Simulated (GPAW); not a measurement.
# BiClO (P4/nmm) in GPAW: further runs

One crystal, BiClO, is run at these levels: r2SCAN, PBE; tasks: band structure.

All numbers are computed with GPAW 26.7.0; they aren't measurements. Logs are shortened: lines on timing, memory, paths and dates and some standing lists are left out, and cuts for length are marked. The log counts tension as positive stress, the text compression.

## Step 1: Starting point

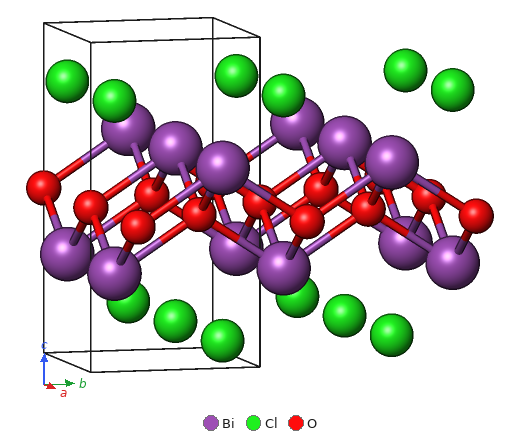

The structure, seen slightly off an axis (bismuth purple, chlorine green, oxygen red).

## Step 2: Band structure, r2SCAN

Input file run.py:

```python
from ase import Atoms
from ase.dft.bandgap import bandgap
from ase.io import write
from ase.units import GPa
from gpaw import GPAW, PW

atoms = Atoms(['Bi', 'Bi', 'Cl', 'Cl', 'O', 'O'],
              cell=[[3.88551, 0.0, 0.0],
                    [0.0, 3.88551, 0.0],
                    [0.0, 0.0, 7.3489]],
              scaled_positions=[[0.0, 0.5, 0.67096],
                                [0.5, 0.0, 0.32904],
                                [0.5, 0.0, 0.8528],
                                [0.0, 0.5, 0.1472],
                                [0.5, 0.5, 0.5],
                                [0.0, 0.0, 0.5]],
              pbc=True)

calc = GPAW(mode=PW(800),
            xc='MGGA_X_R2SCAN+MGGA_C_R2SCAN',
            kpts={'size': (5, 5, 3), 'gamma': True},
            occupations={'name': 'fermi-dirac', 'width': 0.05},
            nbands=45,
            convergence={'density': 1e-05, 'energy': 1e-05},
            maxiter=150,
            txt='gpaw.txt')
atoms.calc = calc
energy = atoms.get_potential_energy()
forces = atoms.get_forces()
stress = atoms.get_stress()
calc.write('gs.gpw')
write('result.traj', atoms)
print(f'Energy: {energy:.6f} eV')
print('Forces (eV/A):')
print(forces.round(4))
print('Stress (GPa):', (stress / GPa).round(3))
print('Fermi level:', round(calc.get_fermi_level(), 4), 'eV')
print(f'Gap: {bandgap(calc)[0]:.4f} eV, direct: {bandgap(calc, direct=True)[0]:.4f} eV')

path = atoms.cell.bandpath('GXMGZRAZ,XR,MA', npoints=100, eps=1e-4)
bs_calc = calc.fixed_density(kpts=path, symmetry='off', nbands=69,
                             convergence={'bands': 'CBM+6.0', 'eigenstates': 1e-6}, txt='bands.txt')
bs = bs_calc.band_structure()
bs.write('bs.json')
print(f'Gap on the path: {bandgap(bs_calc)[0]:.4f} eV')
```

Potentials or basis: GPAW PAW data sets (gpaw-data 1.2.1), pw.

The run is started by

```console
$ OMP_NUM_THREADS=1 python run.py
```

gpaw.txt:

```text
__  _  _
 | _ |_)|_||  |
 |__||  | ||/\| - 26.7.0

Input parameters:
  mode=PW(ecut=800.0),
  convergence={'density': 1e-05, 'energy': 1e-05},
  kpts=MonkhorstPack(size=(5, 5, 3), gamma=True),
  maxiter=150,
  nbands=45,
  occupations=Occupations(name='fermi-dirac', width=0.05),
  xc=XC(name='MGGA_X_R2SCAN+MGGA_C_R2SCAN')

Diagonalizing LCAO Hamiltonian
Converting LCAO to pw mode
   .---------.
  /|         |
 * |         |
 | |  Cl     |
 |Bi         |
 | |         |
 | |   O     |
 O |         |
 | |  Bi     |
 |Cl---------.
 |/         /
 *---------*

Atoms  # Å, Bohr magnetons
|   | symbol |        x |        y |        z |    initial magnetic moments |
|---|--------|----------|----------|----------|-----------------------------|
| 0 |     Bi | 0.000000 | 1.942755 | 4.930818 | ( 0.0000,  0.0000,  0.0000) |
| 1 |     Bi | 1.942755 | 0.000000 | 2.418082 | ( 0.0000,  0.0000,  0.0000) |
| 2 |     Cl | 1.942755 | 0.000000 | 6.267142 | ( 0.0000,  0.0000,  0.0000) |
| 3 |     Cl | 0.000000 | 1.942755 | 1.081758 | ( 0.0000,  0.0000,  0.0000) |
| 4 |      O | 1.942755 | 1.942755 | 3.674450 | ( 0.0000,  0.0000,  0.0000) |
| 5 |      O | 0.000000 | 0.000000 | 3.674450 | ( 0.0000,  0.0000,  0.0000) |

Unit cell  # Å
| periodic |        x |        y |        z |  lengths |    angles |
|----------|----------|----------|----------|----------|-----------|
|      yes | 3.885510 | 0.000000 | 0.000000 | 3.885510 | 90.000000 |
|      yes | 0.000000 | 3.885510 | 0.000000 | 3.885510 | 90.000000 |
|      yes | 0.000000 | 0.000000 | 7.348900 | 7.348900 | 90.000000 |

Number of symmetries: 8
Symmetry operations  # r_c * U_cc + t_c -> r_c
|   | kind |            matrix            |
|---|------|------------------------------|
| 0 |  E   |  1, 0, 0,  0, 1, 0,  0, 0, 1 |
| 1 |  σ   |  1, 0, 0,  0,-1, 0,  0, 0, 1 |
| 2 |  C2  |  0, 1, 0,  1, 0, 0,  0, 0,-1 |
| 3 |  S4  |  0, 1, 0, -1, 0, 0,  0, 0,-1 |
| 4 |  S4  |  0,-1, 0,  1, 0, 0,  0, 0,-1 |
| 5 |  C2  |  0,-1, 0, -1, 0, 0,  0, 0,-1 |
| 6 |  σ   | -1, 0, 0,  0, 1, 0,  0, 0, 1 |
| 7 |  C2  | -1, 0, 0,  0,-1, 0,  0, 0, 1 |

BZ-sampling:
  Number of BZ points: 75
  Number of IBZ points: 12

  Monkhorst-Pack size: [5, 5, 3]
  Monkhorst-Pack shift: [0, 0, 0]

K-points  # in reciprocal-cell coordinates
|     |                                coordinates |     weight |
|-----|--------------------------------------------|------------|
|   0 | (  0.00000000,   0.00000000,   0.00000000) | 0.01333333 |
|   1 | (  0.00000000,   0.00000000,   0.33333333) | 0.02666667 |
|   2 | (  0.20000000,   0.00000000,   0.00000000) | 0.05333333 |
|   3 | (  0.20000000,   0.00000000,   0.33333333) | 0.10666667 |
|   4 | (  0.20000000,   0.20000000,   0.00000000) | 0.05333333 |
|   5 | (  0.20000000,   0.20000000,   0.33333333) | 0.10666667 |
|   6 | (  0.40000000,   0.00000000,   0.00000000) | 0.05333333 |
|   7 | (  0.40000000,   0.00000000,   0.33333333) | 0.10666667 |
|   8 | (  0.40000000,   0.20000000,   0.00000000) | 0.10666667 |
|   9 | (  0.40000000,   0.20000000,   0.33333333) | 0.21333333 |
| ... |                                            |            |
|  11 | (  0.40000000,   0.40000000,   0.33333333) | 0.10666667 |

Plane wave coefficients: 5724
Cutoff: 800.0 eV

Spin-components: 1 (collinear spins)
Bands:           45
Projectors:      32
Spin-degeneracy: 2
Datatype:        complex128

Parallelization:
  kpt:    1
  domain: 1
  band:   1

Density:
  Valence electrons: 56.0
  Components: 1
  Grid points: [27 27 48]
  Charge: 0.0  # |e|

Potential:
  Grid points: [27 27 48]

species:
  Bi:
    name:    Bismuth
    Z:       83.0
    valence: 15
    core:    68
    charge:  0.0  # [|e|]
    compensation charges:
      type: gauss
      rc: 0.38  # [Å]
      lmax: 2
    cutoffs:
      filter: 2.23  # [Å]
      core: 2.33  # [Å]
    projectors
    | kind |    occ | energy [eV] | rcut [Å] |
    |------|--------|-------------|----------|
    |   6s |  2.000 |     -14.385 |    1.286 |
    |   6p |  3.000 |      -4.580 |    1.275 |
    |   5d | 10.000 |     -27.119 |    1.349 |
    |    s |        |      12.827 |    1.286 |
    |    p |        |      22.631 |    1.275 |
    |    d |        |       0.093 |    1.349 |

    Using partial waves for Bi as LCAO basis

  Cl:
    name:    Chlorine
    Z:       17.0
    valence: 7
    core:    10
    charge:  0.0  # [|e|]
    compensation charges:
      type: gauss
      rc: 0.25  # [Å]
      lmax: 2
    cutoffs:
      filter: 1.40  # [Å]
      core: 1.49  # [Å]
    projectors
    | kind |    occ | energy [eV] | rcut [Å] |
    |------|--------|-------------|----------|
    |   3s |  2.000 |     -20.689 |    0.794 |
    |   3p |  5.000 |      -8.594 |    0.794 |
    |    s |        |       6.523 |    0.794 |
    |    p |        |      18.617 |    0.794 |
    |    d |        |       0.000 |    0.794 |

    Using partial waves for Cl as LCAO basis

  O:
    name:    Oxygen
    Z:       8.0
    valence: 6
    core:    2
    charge:  0.0  # [|e|]
    compensation charges:
      type: gauss
      rc: 0.21  # [Å]
      lmax: 2
    cutoffs:
      filter: 1.17  # [Å]
      core: 0.83  # [Å]
    projectors
    | kind |    occ | energy [eV] | rcut [Å] |
    |------|--------|-------------|----------|
    |   2s |  2.000 |     -23.961 |    0.688 |
    |   2p |  4.000 |      -9.029 |    0.598 |
    |    s |        |       3.251 |    0.688 |
    |    p |        |      18.182 |    0.598 |
    |    d |        |       0.000 |    0.619 |

    Using partial waves for O as LCAO basis

Reference energy: -1198888.369299  # eV

eigensolver:
  PPCG
  Converge bands: occupied
  niter=2

density mixing:
  MSR1-Mixer
  Pratt-step length: 0.05
  Maximum mixing coefficient: 0.75
  Old densities: 10
  SVD Regularization: 0.005
  Good broyden scale: 1.0
  Trust region scale: 1.0
  Backstep threshold: 4.0
  History deletion threshold: 6.0
  Fourier metric: weight=20.0, sigma=0.015

occupation numbers:
  Fermi-Dirac:
    width: 0.0500  # eV

poisson solver:
  ecut: 6400.0  # eV

xc functional:
  name: MGGA_X_R2SCAN+MGGA_C_R2SCAN with 2 nearest neighbor stencil

convergence criteria:
[... 6 lines left out ...]
|iter     | |      energy | eigst |  dens |
|---------|-|-------------|-------|-------|
|iter:   1| |  -94.890746 | +0.27 |       |
|iter:   2| |  -78.426362 | -1.38 | -1.00 |
|iter:   3| |  -75.812620 | -1.09 | -1.04 |
|iter:   4| |  -75.964023 | -2.58 | -1.54 |
|iter:   5| |  -76.017683 | -2.84 | -1.79 |
|iter:   6| |  -76.012622 | -3.87 | -2.37 |
|iter:   7| |  -76.013300 | -4.72 | -2.91 |
|iter:   8| |  -76.013462 | -5.46 | -3.30 |
|iter:   9| |  -76.013466c| -6.34 | -3.73 |
|iter:  10| |  -76.013471c| -6.74 | -4.14 |
|iter:  11| |  -76.013471c| -7.84c| -4.67 |
|iter:  12| |  -76.013471c| -8.42c| -5.19c|

Converged in 12 steps
Energy contributions relative to reference atoms: (reference = -1198888.369299)

Energy contributions:
  Kinetic:          71.092663
  Coulomb:         -65.250968
  Zero:             -2.843372
  External:          0.000000
  Xc:              -79.011794
  Entropy:          -0.000000
  Spinorbit:         0.000000
  ----------------------------
  Free energy:     -76.013471
  Extrapolated:    -76.013471

dipole moment: (-40.560725, -40.560725, 0.000014)  # |e|*Ang

Fermi level: 6.199
Eigenvalues  # (at kpt = [0.000, 0.000, 0.000])
| band index |      eig [eV] | occ [0-2] |
|------------|---------------|-----------|
|          0 |       -18.095 |     2.000 |
|        ... |               |           |
|         20 |         3.155 |     2.000 |
|         21 |         3.155 |     2.000 |
|         22 |         3.229 |     2.000 |
|         23 |         3.229 |     2.000 |
|         24 |         3.625 |     2.000 |
|         25 |         3.625 |     2.000 |
[... 8 lines left out ...]
|         34 |        12.615 |     0.000 |
|         35 |        14.639 |     0.000 |
|        ... |               |           |
|         44 |        20.131 |     0.000 |

Gap: 3.135 eV
Transition (v -> c):
  (s=0, k=7, n=27, [0.40, 0.00, 0.33]) -> (s=0, k=1, n=28, [0.00, 0.00, 0.33])
Direct/indirect transitions are different
Direct gap: 3.606 eV
Transition at: (s=0, k=1, n=27, [0.00, 0.00, 0.33])

Forces  # eV/Ang
|       x |       y |        z |
|---------|---------|----------|
| 0.00000 | 0.00000 |  0.01136 |  # Bi   0
| 0.00000 | 0.00000 | -0.01136 |  # Bi   1
| 0.00000 | 0.00000 | -0.04367 |  # Cl   2
| 0.00000 | 0.00000 |  0.04367 |  # Cl   3
| 0.00000 | 0.00000 |  0.00000 |  # O    4
| 0.00000 | 0.00000 |  0.00000 |  # O    5

Stress tensor  # eV/Ang^3
|         x |         y |         z |
|-----------|-----------|-----------|
| -0.008992 |  0.000000 |  0.000000 |
|  0.000000 | -0.008992 |  0.000000 |
|  0.000000 |  0.000000 | -0.008840 |

# Writing to gs.gpw (mode='')
```

stdout:

```text
Energy: -76.013471 eV
Forces (eV/A):
[[ 0.      0.      0.0114]
 [ 0.      0.     -0.0114]
 [ 0.      0.     -0.0437]
 [ 0.      0.      0.0437]
 [ 0.      0.      0.    ]
 [ 0.      0.      0.    ]]
Stress (GPa): [-1.441 -1.441 -1.416  0.     0.     0.   ]
Fermi level: 6.1987 eV
Gap: 3.1351 eV, direct: 3.6065 eV
Gap on the path: 2.9987 eV
```

bands.txt:

```text
Diagonalizing LCAO Hamiltonian
Converting LCAO to pw mode
convergence criteria:
- Maximum integral of absolute [eigenst]ate change: 1e-06 eV^2 / valence electron
maximum number of iterations: 150

SCF iterations
|iter     | |      energy | eigst |  dens |
|---------|-|-------------|-------|-------|
[... 106 lines left out ...]
         [0.        , 0.5       , 0.41666667],
         [0.        , 0.5       , 0.5       ],
         [0.5       , 0.5       , 0.        ],
         [0.5       , 0.5       , 0.08333333],
         [0.5       , 0.5       , 0.16666667],
         [0.5       , 0.5       , 0.25      ],
         [0.5       , 0.5       , 0.33333333],
         [0.5       , 0.5       , 0.41666667],
         [0.5       , 0.5       , 0.5       ]])),
  maxiter=150,
  nbands=69,
  occupations=Occupations(name='fermi-dirac', width=0.05),
  symmetry=Symmetry(point_group=False, time_reversal=False),
  xc=XC(name='MGGA_X_R2SCAN+MGGA_C_R2SCAN')
```

Run time: 17 min. Hardware: 1 thread of Arm Neoverse V2, shared host; peak memory 1.3 GiB.

Results:

```yaml
Free_energy: -76.0135 eV
Pressure: 1.4 GPa
Largest_force: 0.044 eV/Å
Band_gap_on_the_k_mesh: 3.14 eV, indirect (least direct gap 3.61 eV)
Band_gap_along_the_path: 3.00 eV, indirect (least direct gap 3.46 eV)
```

Forces on the atoms (eV/Å):
```
Bi   0.000  0.000  0.011
Bi   0.000  0.000 -0.011
Cl   0.000  0.000 -0.044
Cl   0.000  0.000  0.044
O    0.000  0.000  0.000
O    0.000  0.000  0.000
```

Levels at the corners of the path, in eV from the valence-band top:
```tsv
point	band 24	band 25	band 26	band 27	band 28	band 29	band 30	band 31	band 32	band 33
Γ	-1.60	-1.20	-1.20	-1.07	-0.77	3.53	4.19	5.80	5.80	7.77
X	-1.18	-1.05	-1.05	-0.09	-0.09	5.06	5.06	5.68	5.68	6.34
M	-1.08	-0.83	-0.83	-0.82	-0.82	4.55	4.55	6.38	6.38	7.24
Γ	-1.60	-1.20	-1.20	-1.07	-0.77	3.53	4.19	5.80	5.80	7.77
Z	-1.46	-0.93	-0.93	-0.46	-0.46	3.00	3.47	5.83	5.83	7.61
R	-1.20	-0.83	-0.83	-0.10	-0.10	4.87	4.87	5.77	5.77	6.06
A	-1.95	-1.53	-1.53	-0.82	-0.82	4.93	4.93	6.59	6.59	7.09
Z	-1.46	-0.93	-0.93	-0.46	-0.46	3.00	3.47	5.83	5.83	7.61
X	-1.18	-1.05	-1.05	-0.09	-0.09	5.06	5.06	5.68	5.68	6.34
R	-1.20	-0.83	-0.83	-0.10	-0.10	4.87	4.87	5.77	5.77	6.06
M	-1.08	-0.83	-0.83	-0.82	-0.82	4.55	4.55	6.38	6.38	7.24
A	-1.95	-1.53	-1.53	-0.82	-0.82	4.93	4.93	6.59	6.59	7.09
```

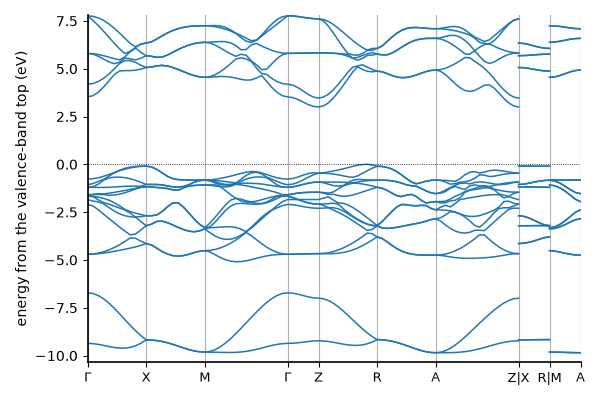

Bands along the path. Deeper bands lie below the picture.

Caveat: the PAW data sets were made with another functional, which shifts forces and pressure a little; spin-orbit coupling is left out, which as a rule narrows the gap of such compounds by several tenths of an eV; the mesh misses the band edges, which the band path finds closer together.

## Step 3: Band structure, PBE

Input file run.py:

```python
from ase.dft.bandgap import bandgap
from ase.io import read, write
from ase.units import GPa
from gpaw import GPAW, PW

atoms = read('POSCAR')

calc = GPAW(mode=PW(800),
            xc='PBE',
            kpts={'size': (7, 7, 4), 'gamma': True},
            occupations={'name': 'fermi-dirac', 'width': 0.05},
            nbands=45,
            convergence={'density': 1e-05, 'energy': 1e-05},
            maxiter=150,
            txt='gpaw.txt')
atoms.calc = calc
energy = atoms.get_potential_energy()
forces = atoms.get_forces()
stress = atoms.get_stress()
calc.write('gs.gpw')
write('result.traj', atoms)
print(f'Energy: {energy:.6f} eV')
print('Forces (eV/A):')
print(forces.round(4))
print('Stress (GPa):', (stress / GPa).round(3))
print('Fermi level:', round(calc.get_fermi_level(), 4), 'eV')
print(f'Gap: {bandgap(calc)[0]:.4f} eV, direct: {bandgap(calc, direct=True)[0]:.4f} eV')

path = atoms.cell.bandpath('GXMGZRAZ,XR,MA', npoints=80, eps=1e-4)
bs_calc = calc.fixed_density(kpts=path, symmetry='off', nbands=69,
                             convergence={'bands': 'CBM+6.0', 'eigenstates': 1e-6}, txt='bands.txt')
bs = bs_calc.band_structure()
bs.write('bs.json')
print(f'Gap on the path: {bandgap(bs_calc)[0]:.4f} eV')
```

Input file POSCAR:

```
BiClO
1.0
    3.8855100000      0.0000000000      0.0000000000
    0.0000000000      3.8855100000      0.0000000000
    0.0000000000      0.0000000000      7.3489000000
Bi Cl O
2 2 2
Direct
    0.0000000000      0.5000000000      0.6709600000
    0.5000000000      0.0000000000      0.3290400000
    0.5000000000      0.0000000000      0.8528000000
    0.0000000000      0.5000000000      0.1472000000
    0.5000000000      0.5000000000      0.5000000000
    0.0000000000      0.0000000000      0.5000000000
```

Potentials or basis: GPAW PAW data sets (gpaw-data 1.2.1), pw.

The run is started by

```console
$ OMP_NUM_THREADS=1 python run.py
```

Wall time 8.1 min (1 thread of Arm Neoverse V1, shared host); peak memory 1.1 GiB.

The run converged. Its results:

```yaml
Free_energy: -30.8007 eV
Pressure: 3.9 GPa
Largest_force: 0.313 eV/Å
Band_gap_on_the_k_mesh: 2.59 eV, indirect (least direct gap 3.01 eV)
Band_gap_along_the_path: 2.59 eV, indirect (least direct gap 3.01 eV)
```

Forces on the atoms (eV/Å):
```
Bi   0.000  0.000  0.313
Bi   0.000  0.000 -0.313
Cl   0.000  0.000  0.012
Cl   0.000  0.000 -0.012
O    0.000  0.000  0.000
O    0.000  0.000  0.000
```

Stress tensor (GPa, compression positive):
```
3.92 0.00 0.00
0.00 3.92 0.00
0.00 0.00 3.81
```

Levels at the corners of the path, in eV from the valence-band top:
```
point  band 24  band 25  band 26  band 27  band 28  band 29  band 30  band 31  band 32  band 33
    Γ    -1.50    -1.12    -1.12    -1.03    -0.76     3.08     3.78     5.33     5.33     7.23
    X    -1.09    -0.97    -0.97    -0.09    -0.09     4.59     4.59     5.22     5.22     5.86
    M    -0.99    -0.76    -0.76    -0.72    -0.72     4.09     4.09     5.86     5.86     6.72
    Γ    -1.50    -1.12    -1.12    -1.03    -0.76     3.08     3.78     5.33     5.33     7.23
    Z    -1.34    -0.85    -0.85    -0.42    -0.42     2.59     3.00     5.35     5.35     7.08
    R    -1.12    -0.76    -0.76    -0.09    -0.09     4.39     4.39     5.30     5.30     5.59
    A    -1.85    -1.45    -1.45    -0.72    -0.72     4.48     4.48     6.07     6.07     6.57
    Z    -1.34    -0.85    -0.85    -0.42    -0.42     2.59     3.00     5.35     5.35     7.08
    X    -1.09    -0.97    -0.97    -0.09    -0.09     4.59     4.59     5.22     5.22     5.86
    R    -1.12    -0.76    -0.76    -0.09    -0.09     4.39     4.39     5.30     5.30     5.59
    M    -0.99    -0.76    -0.76    -0.72    -0.72     4.09     4.09     5.86     5.86     6.72
    A    -1.85    -1.45    -1.45    -0.72    -0.72     4.48     4.48     6.07     6.07     6.57
```

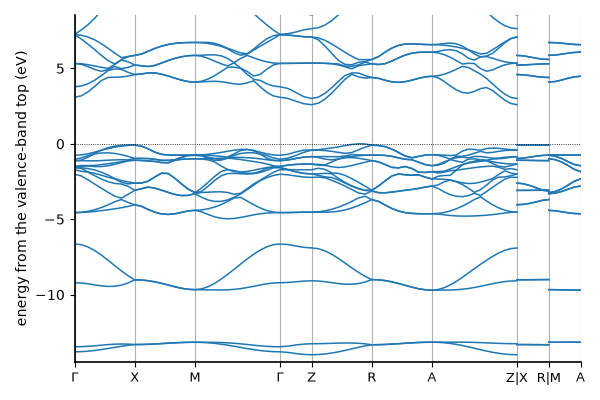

Bands along the path. Deeper bands lie below the picture.

Caveat: spin-orbit coupling is left out, which as a rule narrows the gap of such compounds by several tenths of an eV.
